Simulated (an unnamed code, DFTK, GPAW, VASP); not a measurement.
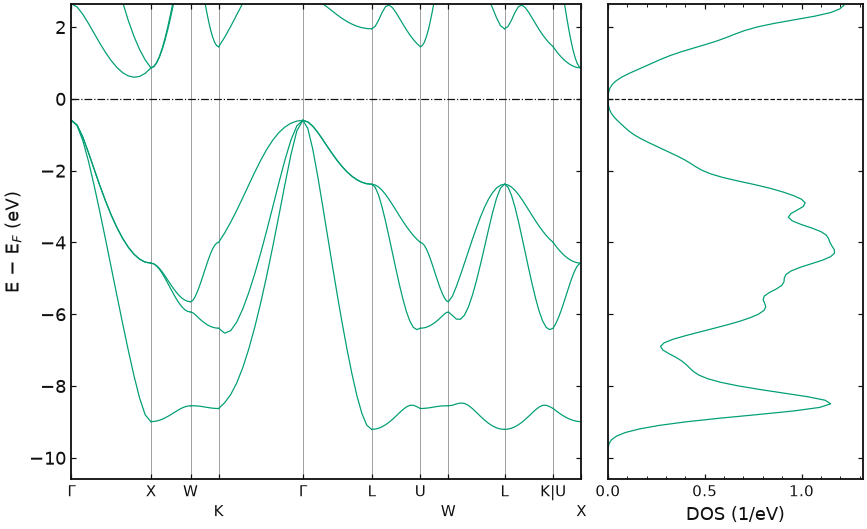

Band structure and density of states. Energies are counted from the Fermi level, put mid-gap where there is a gap. The DOS curve is built from the levels of the k mesh with Gaussians 0.55 eV wide, which also blur the band edges; ripples of that width can come from the mesh.

**Which of these calculations gave it?**
A. rocksalt LaP, space group Fm-3m, 2 atoms in the primitive cell (cubic a = 6.025 Å); PBEsol
B. rocksalt MgO, space group Fm-3m (No. 225), 2 atoms in the primitive cell (cubic a = 4.194 Å); BJ06
C. zincblende BAs, space group F-43m (No. 216), 2 atoms in the primitive cell (cubic a = 4.816 Å); PBE
D. ZrTiN₂, space group P4/mmm (No. 123), 4 atoms in the cell (a = 3.159 Å, c = 4.460 Å (tetragonal axes)); PBEsol

C. The material is gapped. The gap along this path is 1.20 eV and indirect, from the valence-band top at Γ to the conduction-band bottom between Γ and X; the smallest direct gap is 3.25 eV, at Γ. Three bands meet at the valence-band top at Γ: it is triply degenerate (spin aside). The direct gaps are 5.45 eV at K, 4.33 eV at L and 5.45 eV at U. A face-centred cubic lattice: the path Γ–X–W–K–Γ–L–U–W–L–K|U–X runs through the special points of its Brillouin zone.

Computed with VASP 6.6.1: PBE, VASP PAW PBE potentials, release 64 (B, As), no spin polarisation, no spin-orbit coupling, 12×12×12 k mesh, 600 eV cutoff.

Spin-orbit coupling is left out, which matters for As. LDA, GGA and most meta-GGA functionals understate gaps. The cell was derived from a database entry in an earlier step, so it needn't be the measured one.

Time and hardware:

- VASP: 27 s of wall time on 2 cores (one MPI rank each) of an AMD EPYC 7R43 (Zen 3), started by `mpirun -np 2 vasp_std > vasp.out`.

The time is that of one run on a shared host, so it is rough.
